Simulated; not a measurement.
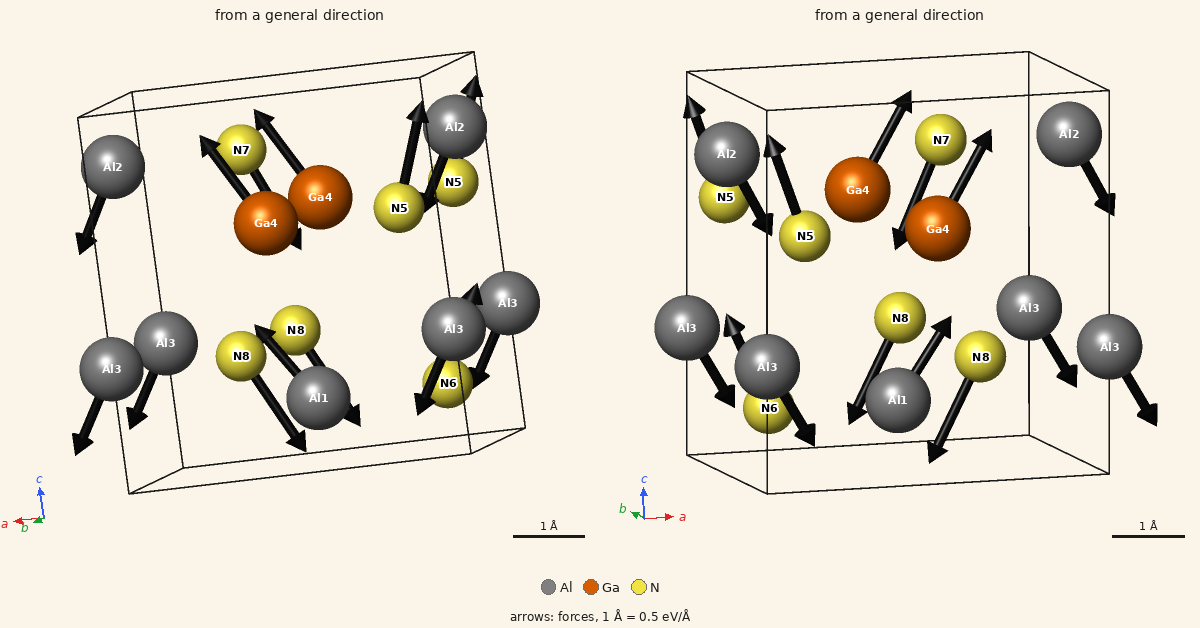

Spheres-only representation of a periodic structure, projected from two general directions. Thin lines show the simulation cell, with boundary atoms drawn in all their periodic places. The arrows are the computed forces on the atoms.

System: Al3GaN4. Results below were computed with DFT r2SCAN, scalar-relativistic, plane waves, PAW; the settings were plane-wave cutoff 500 eV, a 6×8×4 k-point mesh, Gaussian smearing of 0.05 eV, no spin polarisation.

**Would an optimiser stop at this geometry?**

No. The atoms still feel forces of up to about 0.67 eV/Å, far above a usual threshold of 0.01 to 0.03 eV/Å.

**How big are the forces on each element on average?**

Mean magnitudes: about Al 0.47 eV/Å, Ga 0.57 eV/Å, N 0.63 eV/Å.

The model was built from a structure listed in the Materials Project. The cell was then strained or its atoms displaced on purpose. It was the input of a calculation with the program.

Timing: the r2SCAN single point behind this (8 atoms in its input) took 8.3 s on 2 threads of AMD EPYC 9R45 (Zen 5), with a peak memory of 0.65 GiB. The host was shared with other jobs. The program was a development build.
